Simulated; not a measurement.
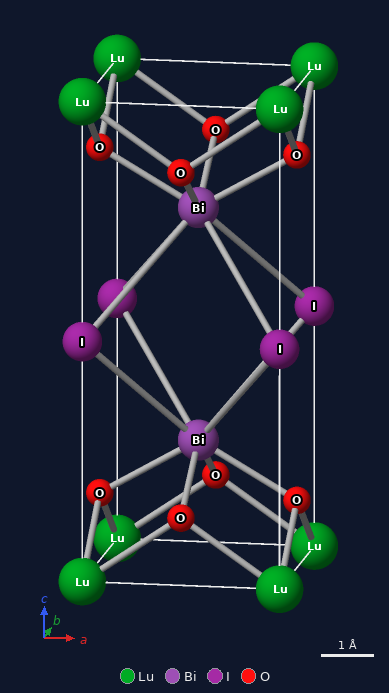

An orthographic ball-and-stick view of the structure, slightly off an axis. The outline marks the conventional unit cell.

LuBi$_{2}$IO$_{4}$, space group P4/mmm (No. 123), a = 3.86 Å, b = 3.86 Å, c = 9.49 Å, α = 90.00°, β = 90.00°, γ = 90.00°.

Theory: DFT PBEsol, scalar-relativistic, plane waves, PAW. Numerical settings: E_cut = 420 eV, 6×6×4 k-mesh, Gaussian smearing of 0.02 eV, no spin polarisation.

What is the electronic character?

A semiconductor at this level, with a gap of 1.47 eV.

What is the pressure at this volume?

The computed pressure is 0.0 GPa, close to zero.

Provenance: a structure as deposited in the Crystallography Open Database. Earlier steps of the study may have refined or changed the cell and positions. It went into a calculation with the program.

The run behind this (8 atoms in its input) took 14 s on 8 threads of Arm Neoverse V1, with a peak memory of 0.79 GiB. The host was shared with other jobs. The program was a development build.
